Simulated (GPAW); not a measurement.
System: P, space group Cmce (No. 64).

The given structure:
```yaml
crystal:
  lattice:
    - [1.64774, -5.46504, 0.00000]
    - [1.64774, 5.46504, 0.00000]
    - [0.00000, 0.00000, 4.54364]
  atoms:
    - { symbol: P, position: [0.90414, 0.09586, 0.58882] }
    - { symbol: P, position: [0.09586, 0.90414, 0.41118] }
    - { symbol: P, position: [0.59586, 0.40414, 0.08882] }
    - { symbol: P, position: [0.40414, 0.59586, 0.91118] }
```

Calculation (GPAW 26.7.0): PAW DFT in plane waves, on a grid or in atomic orbitals, no spin polarisation; energies at scaled volumes of the given cell, shape and fractions fixed, counted from the fit's minimum, third-order Birch-Murnaghan fit. Level: r2SCAN.

- k mesh: 7×7×5
- occupations: Fermi–Dirac
- smearing width: 0.05 eV
- potentials: GPAW PAW data sets (gpaw data 1.2.1)
- wave cutoff: 600 eV
- program settings: basis pw

Predict the energy against volume. The volume takes the values 19.23, 19.64, 20.05, 20.46, 20.87, 21.28, 21.69 Å³/atom.

A third-order Birch–Murnaghan fit gives V0 = 20.73 Å³/atom, B0 = 76.7 GPa and B′ = 4.3. The energy is 29.48 meV/atom at volume 19.23 Å³/atom and 9.81 meV/atom at 21.69 Å³/atom; the lowest computed point is at volume 20.87 Å³/atom (0.23 meV/atom).

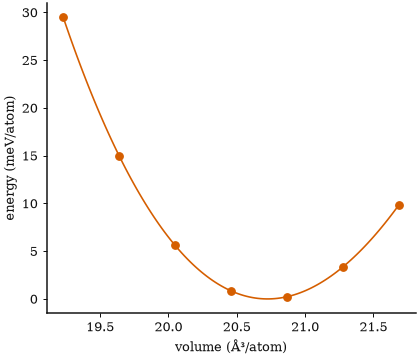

Caveats: the atomic fractions, and in a volume scan the shape, are frozen while scaling, which makes layered, chain and framework solids too stiff.

Time and hardware: a run of the r2SCAN equation of state behind this (4 atoms in its input) took 6.4 min on 4 MPI ranks of AMD EPYC 9R45 (Zen 5). The host was shared, so the time is rough.
